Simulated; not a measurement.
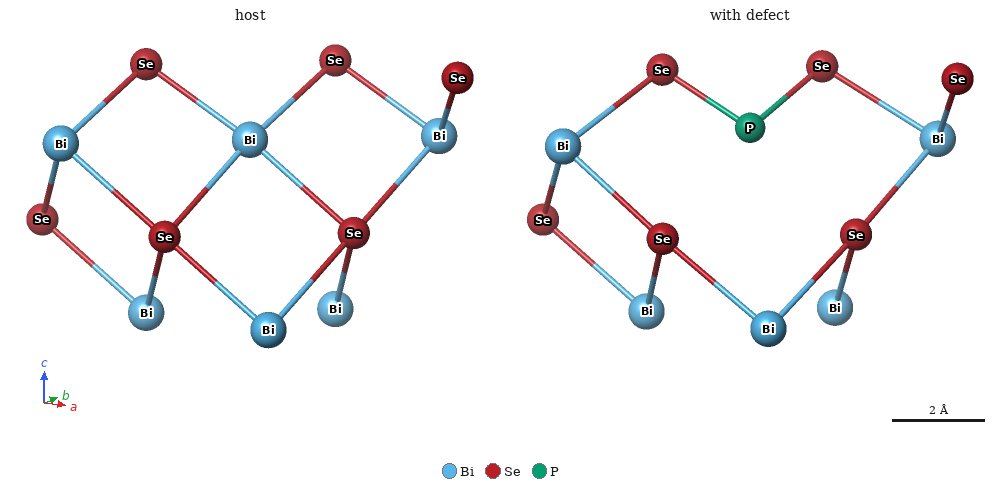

Left: perfect Bi2Se3. Right: the same region with one point defect, after relaxing the atoms in a supercell of 45 sites. A ball-and-stick model of the atoms within 5.4 Å of one point, in a slice 4.2 Å thick across the line of sight, seen slightly off an axis.

Computed with DFT PBE, scalar-relativistic, plane waves, PAW. Settings: plane-wave cutoff 420 eV; k-point mesh 2 × 2 × 2; occupations gaussian; smearing width 0.01 eV; mesh shifted by (0.5, 0.5, 0.5); no spin polarisation. The cell is small and the k-mesh coarse, so the numbers are rough. The axes drawn are those of the host's conventional cell.

Question: Which defect is it?

Answer: A bismuth atom is replaced by phosphorus.

The charge state of the cell is 0.

Question: What does the relaxation do around it?

Answer: In the host the Bi atom has 6 Se at 2.88 to 3.11 Å; the P atom ends with 3 Se at 2.37 Å. Of the host's atoms, a selenium atom moves furthest from its site, by 0.39 Å. The P atom itself moves about 0.27 Å from where it was put, the exact value depending on how a shift of the host is counted. Relaxing the atoms from the host's sites lowers the energy by 1.24 eV. At a tolerance of 0.02 Å the relaxed supercell has space group Cm.

Limits of the set-up: without a dispersion correction the spacing of layers or molecules that only dispersion holds together is unreliable.

Wall times with 45 atoms in the input, where recorded: PBE single point, 25 s on 4 threads of AMD EPYC 9R45 (Zen 5); PBE relaxation, 14 min on 4 threads of virtual AMD Turin (Zen 5). Launch command: `dft run input.yaml --threads 4 --pin off --max-ram 10240MiB --backend cpu --events-out ev --progress --plain --runs-dir out`. Each time covers all that its run computed. The machines were shared, and the program was a development build.
